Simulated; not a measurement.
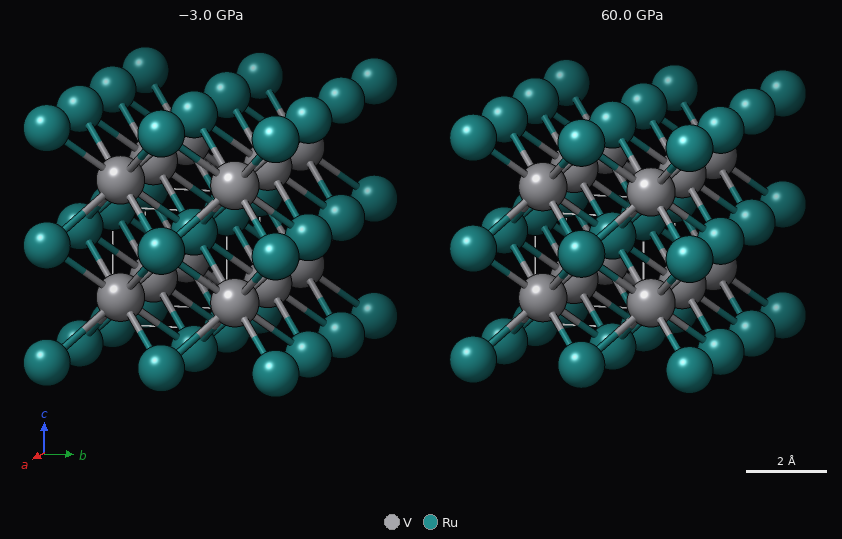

Solid VRu (set up in P4/mmm), relaxed (cell and atoms) at several target pressures. The picture shows the first and the last member. The picture is a ball-and-stick view of the cell of the calculation, repeated 3 × 2 × 2 with one cell outlined, seen slightly off an axis.

Computed with an electronic-structure code: DFT PBEsol, scalar-relativistic, plane waves, PAW. (plane-wave cutoff 420 eV; k-point mesh 14 × 14 × 14; occupations gaussian; smearing width 0.1 eV; no spin polarisation; cell and atoms relaxed; force threshold 0.008 eV/Å)

```json
{"pressure (GPa)": "−3.0", "volume (Å³/atom)": "13.257", "a (Å)": "2.982"}
{"pressure (GPa)": "0.0", "volume (Å³/atom)": "13.106", "a (Å)": "2.971"}
{"pressure (GPa)": "3.0", "volume (Å³/atom)": "12.970", "a (Å)": "2.960"}
{"pressure (GPa)": "8.0", "volume (Å³/atom)": "12.755", "a (Å)": "2.944"}
{"pressure (GPa)": "15.0", "volume (Å³/atom)": "12.481", "a (Å)": "2.923"}
{"pressure (GPa)": "30.0", "volume (Å³/atom)": "?", "a (Å)": "?"}
{"pressure (GPa)": "60.0", "volume (Å³/atom)": "11.222", "a (Å)": "2.821"}
```

Estimate the missing row from the others, and compare with the calculation.

Murnaghan's form V = V₀(1 + B′P/B₀)^(−1/B′), with V₀ = 13.106 Å³ from the row at zero pressure, fits the other rows with B₀ = 277 GPa and B′ = 4.07 (largest miss 0.005 Å³). At 30.0 GPa it gives 13.106 × (1 + 4.07 × 30.0/277)^(−1/4.07) = 11.981 Å³ per atom. The calculation gives 11.985 Å³/atom (a = 2.883 Å). The estimate is 0.004 Å³/atom too low. From the first member to the last: Ru–Ru 2.982 → 2.821 Å, V–V 2.982 → 2.821 Å, Ru–V 2.582 → 2.443 Å.

The whole series:

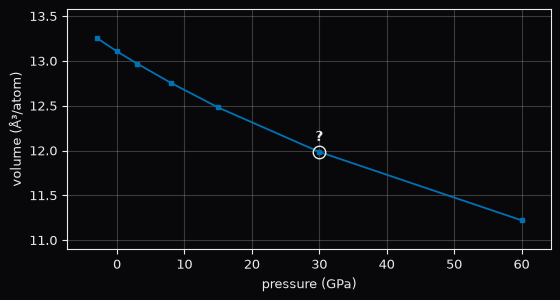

Time and hardware: 7 of the runs behind this (inputs of 2 atoms) needed 16 to 57 s of wall time each (median 20 s), on one thread (processor not recorded). Of these: PBEsol cell relaxation, 50 s. The program was a development build.
